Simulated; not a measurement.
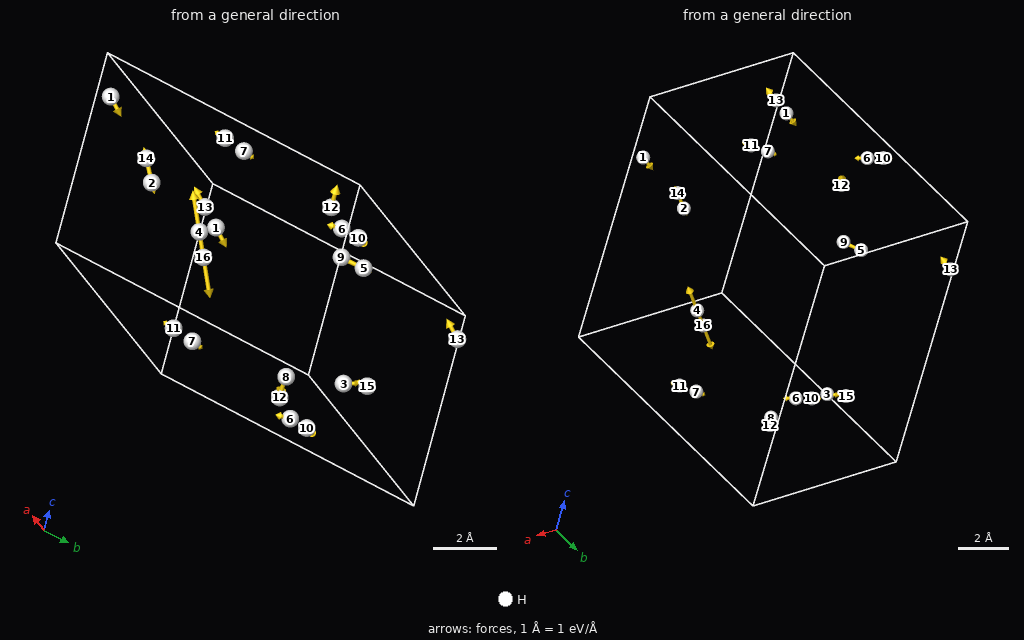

The figure gives a spheres-only picture of the atoms, viewed from two general directions. The lines enclose the simulation cell; boundary atoms appear with their images. The arrows are the computed forces on the atoms.

System: H. Theory: DFT PBEsol, scalar-relativistic, plane waves, PAW. Numerical settings: a plane-wave cutoff of 420 eV, k-mesh 4×4×4, Fermi-Dirac smearing of 0.16 eV, no spin polarisation.

Q: Is the structure at a minimum of the energy?

A: No. The atoms still feel forces of up to about 1.9 eV/Å, far above a usual threshold of 0.01 to 0.03 eV/Å.

Q: Which atom is pushed hardest?

A: H4 and H16, about 1.9 eV/Å.

The structure was taken from a structure listed in the Materials Project. Later steps of the study changed the cell or its atoms. The program was used for an electronic-structure calculation on it.

The PBEsol single point behind this (16 atoms in its input) took 25 s (wall time) on 4 threads (processor not recorded). Command: `dft run input.yaml --threads 4 --pin off --max-ram 5120MiB --backend cpu --events-out ev --progress --plain --runs-dir out`. The program was a development build.
